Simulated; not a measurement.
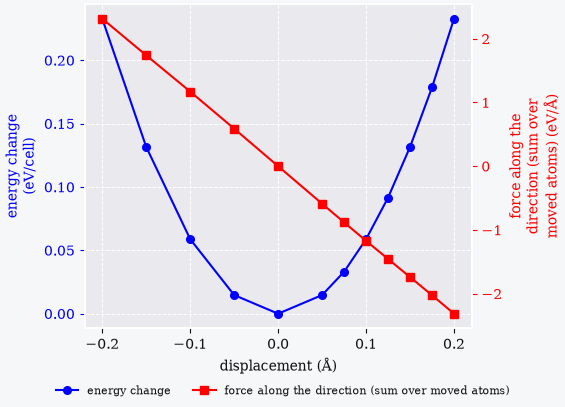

Plotted: energy change and force along the direction (sum over moved atoms) against displacement for HfN, space group Fm-3m (No. 225).

Structure:
```xyz
2
Lattice="0.0000 2.2590 2.2590 2.2590 0.0000 2.2590 2.2590 2.2590 0.0000" Properties=species:S:1:pos:R:3 pbc="T T T"
Hf    0.0000    0.0000    0.0000
N     2.2590    2.2590    2.2590
```

Computed with an electronic-structure code: all atoms of one element of a crystal moved along a line, all else fixed, by plane-wave density functional theory with PAW datasets, free energies less that of the undisturbed cell; scalar-relativistic. Level: r2SCAN, no spin polarisation.

- wave cutoff: 500 eV
- k mesh: 18×18×18
- occupations: Gaussian
- smearing width: 0.15 eV
- k shift: (0, 0, 0) (mesh steps)
- start: as given
- moved element: N
- direction: (0, −0.7071, −0.7071) (Cartesian unit vector)

The points at displacement −0.15, −0.05, 0.1 and 0.2 follow from computed ones by symmetry.

Question: Does the undistorted structure sit at the bottom of the curve?

Answer: Yes: the energy rises on both sides of the starting structure, which is therefore a minimum along this path.

Question: What does the force along the direction (sum over moved atoms) do across the range?

Answer: It falls from 2.31 eV/Å at displacement −0.200 Å to −2.31 eV/Å at 0.200 Å, and changes sign near 0.000 Å.

Caveats: no spin polarisation, a magnetic state may lie lower; reference crystal is not relaxed.

Cost: 8 of the runs behind this (r2SCAN single point; inputs of 2 atoms) took 9.2 s to 2.5 min of wall time each (median 2 min), on one thread of AMD EPYC 7R43 (Zen 3) or Intel Xeon at 2.5 GHz (Skylake/Cascade Lake). Launch command: `dft run input.yaml --threads 1 --pin off --max-ram 2560MiB --backend cpu --events-out ev --progress --plain --runs-dir out`. The hosts were shared, and the program was a development build.
